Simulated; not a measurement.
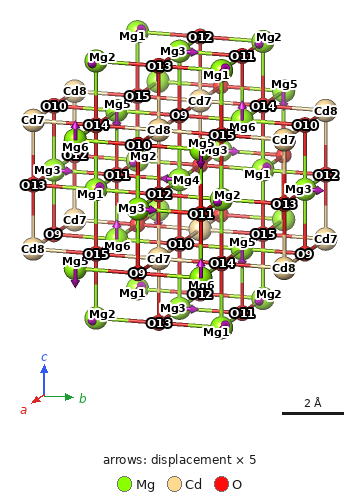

A relaxation of a defect cell of composition Mg6Cd2O7 (cell charge +2). The starting structure is drawn; purple arrows show the displacements, magnified 5 times.

The picture is a ball-and-stick view of the atoms within 5.8 Å of the atom that moves most (axes of the conventional cell (4 times the calculation's cell)), seen slightly off an axis. Lengths and directions refer to the drawn axes.

Case: O vacancy after atom 10 has jumped, atoms relaxed.

These are results of DFT PBEsol, scalar-relativistic, plane waves, PAW, not measurements. (plane-wave cutoff 420 eV; k-point mesh 4 × 4 × 4; occupations gaussian; smearing width 0.05 eV; no spin polarisation; atoms relaxed in a fixed cell; force threshold 0.02 eV/Å; at most 50 steps)

**What happened in the run?**

The largest moves, 0.14 Å, are those of Mg1, Mg2, Mg3, Mg4, Mg5 and Mg6. Mg4 goes along −b. O and Cd stay in place. The lattice vectors keep their values. Near-neighbour distances that change, for instance: Mg1–O11 2.196 → 2.058 Å, Mg1–O12 2.196 → 2.200 Å. Bond angles that change, for instance: Mg1–O15–Mg6 90.0° → 82.8°, Mg1–O15–Mg5 90.0° → 97.2°, O12–Mg1–O13 180.0° → 172.8°. Over 3 accepted moves (4 points after the start) the energy falls by 1.121 eV per cell of the calculation. The largest force component goes from 2.6 to 0.014 eV/Å. 1 step only repeated the SCF at the same geometry. The run took 12 s on 4 threads of Arm Neoverse V1, on a shared host, peak memory 0.67 GiB.

Limits of the set-up: the periodic images lie only 6.2 Å apart, so the values are limited by the cell's size; the cell is charged, on a uniform background, and energies carry no finite-size correction.
